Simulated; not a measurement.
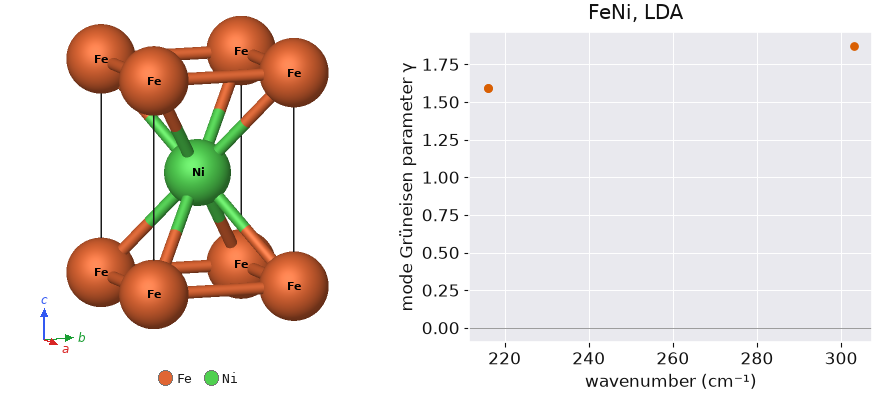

**Figure.** Mode Grüneisen parameters against frequency for FeNi, space group P4/mmm (No. 123). The cell is drawn beside the plot.

They run from 1.59 to 1.87; none is negative, so every mode shown stiffens under compression.

Computed with an electronic-structure code: mode Grüneisen parameters, minus d ln(frequency) over d ln(volume), from cells at 0.98 and 1.02 times the rest volume with shape and atoms relaxed, modes matched by rank; plane waves with PAW datasets, Γ-centred k mesh. Level: LDA, collinear spin. The state reached is ferromagnetic.

```tsv
setting	value
wave cutoff	420 eV
k mesh	18×18×12
occupations	Gaussian
smearing width	0.2 eV
phonon method	linear response
q mesh	1×1×1
```

Structure:
```yaml
crystal:
  lattice:
    - [2.42702, 0.00000, 0.00000]
    - [0.00000, 2.42702, 0.00000]
    - [0.00000, 0.00000, 3.50540]
  atoms:
    - { symbol: Fe, position: [0.00000, 0.00000, 0.00000] }
    - { symbol: Ni, position: [0.50000, 0.50000, 0.50000] }
```

Note: metal sensitive to the k mesh.

Time and hardware: 6 timed runs behind this took 80 s to 6 min of wall time each (median 2.4 min), on one thread of Arm Neoverse V1 or Intel Xeon 6975P-C (Granite Rapids). The hosts were shared, so the times are rough. The program was a development build.
